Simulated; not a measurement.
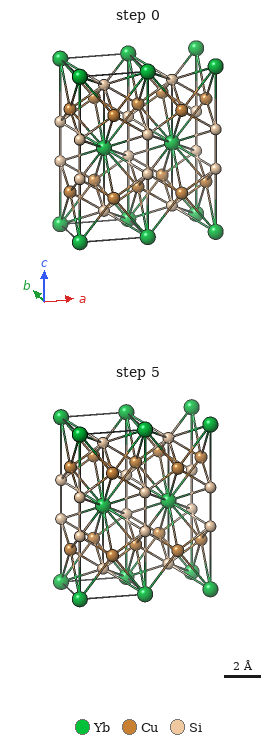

The structure of a crystal of YbCu2Si2 (set up in I4/mmm) before (top) and after (bottom) a relaxation, at one scale.

A ball-and-stick model of the conventional cell (2 times the calculation's cell), repeated 2 × 1 × 1 with one cell outlined, seen slightly off an axis. Lengths and directions refer to the drawn axes.

The run lets cell and atoms move.

Theory: Kohn-Sham DFT of a periodic cell, LDA, built-in PAW.

Input file:
```yaml
crystal:
  lattice:
    - [-2.018301, 2.018301, 4.901601]
    - [2.018301, -2.018301, 4.901601]
    - [2.018301, 2.018301, -4.901601]
  atoms:
    - { symbol: Yb, position: [0.0, 0.0, 0.0], spin: 1.0 }
    - { symbol: Cu, position: [0.25, 0.75, 0.5], spin: 0.6 }
    - { symbol: Cu, position: [0.75, 0.25, 0.5], spin: 0.6 }
    - { symbol: Si, position: [0.38076, 0.38076, 0.0] }
    - { symbol: Si, position: [0.61924, 0.61924, 0.0] }
hamiltonian:
  xc: lda
  pseudopotentials: { kind: paw }
magnetization:
  spin_polarized: true
kpoints:
  mp_grid: { grid: [9, 9, 9] }
scf:
  occupations: { method: fermi_dirac, width: 0.05 }
output:
  forces: true
  stress: true
  eigenvalues: true
  write_density: true
  write_potential: true
  elf: true
  volumetric_format: npy
relax:
  f_tol: 0.01
  max_steps: 40
  cell: { stress_tol: 0.05 }
```

Launched with:
```bash
dft run input.yaml --threads 2 --pin off --max-ram 5632MiB --backend cpu --events-out ev --progress --plain --runs-dir out
```

**What changed between the two?**

The largest moves relative to the cell, 0.011 Å, are those of Si atoms. Cu and Yb stay in place. Cell: a = b 4.037 → 3.880 Å (−3.9 %), c 9.803 → 9.753 Å (−0.5 %). Volume −8.1 %. Among the contacts that change: Si–Yb 3.084 → 2.975 Å, Cu–Si 2.391 → 2.328 Å, Cu–Yb 3.175 → 3.116 Å, Si–Si 2.338 → 2.304 Å. The space group stays I4/mmm (No. 139). After 4 accepted moves (5 points after the start) the energy has fallen by 39.6 meV per atom. Largest force component: 0.24 eV/Å at the start, 0.00066 eV/Å at the end. Pressure: −8.44 GPa at the start and −0.03 GPa at the end. At 1 point the geometry stayed and the basis and grid were re-selected for the new cell (energy shift of 0.4 meV per atom at most each time). The program noted that the starting moments weren't kept. Cost: 91 s on 2 threads of Intel(R) Xeon(R) 6975P-C (Granite Rapids) (shared host), peak memory 0.71 GiB.

Limits of the set-up: 4f states are treated without a Hubbard U.
